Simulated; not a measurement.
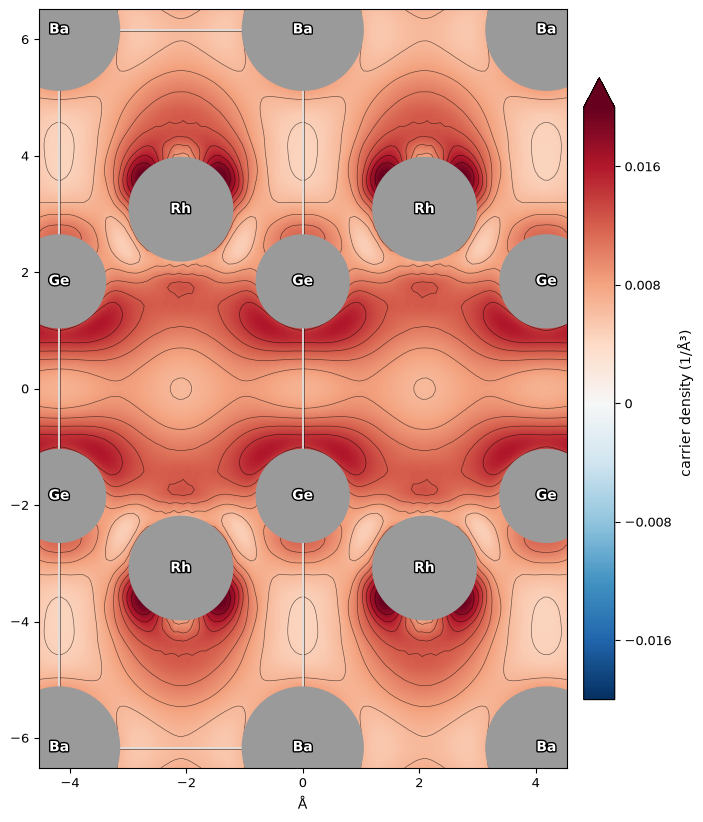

The picture shows: BaGe₂Rh₂. Where the extra electron sits when 0.25 electron is added to the 5-atom cell of the calculation (uniform compensating background, atoms fixed); the change of density for each carrier, counted positive where the carrier is: a map on the (100) plane of the conventional cell, with grey discs over the atomic cores. Cores are masked to 1.0 Å (Ba), 0.8 Å (Ge) and 0.9 Å (Rh).

Space group I4/mmm; not relaxed (largest force 0.4 eV/Å). The cell comes from a database of computed structures, not from a measurement.

The calculation used DFT PBE, scalar-relativistic, plane waves, PAW.

Core electrons are frozen (PAW), so the fields are smoothed inside the atomic spheres.

Where does the doped charge go?

The added electron is spread through the whole cell, and no element is preferred much beyond its share of the volume, though the map shows lobes and thin regions outside the cores.
Over the whole cell, outside the cores, it is densest at the edge of the masked core of Rh.
The counter-flow of charge adds up to under 0.1 e for each carrier.
These are shares of the net change, screening included; the states that take the carrier can be more concentrated.

Run times: 76 s (electron) and 82 s (base cell), on 2 threads of Arm Neoverse N1, on a shared host.
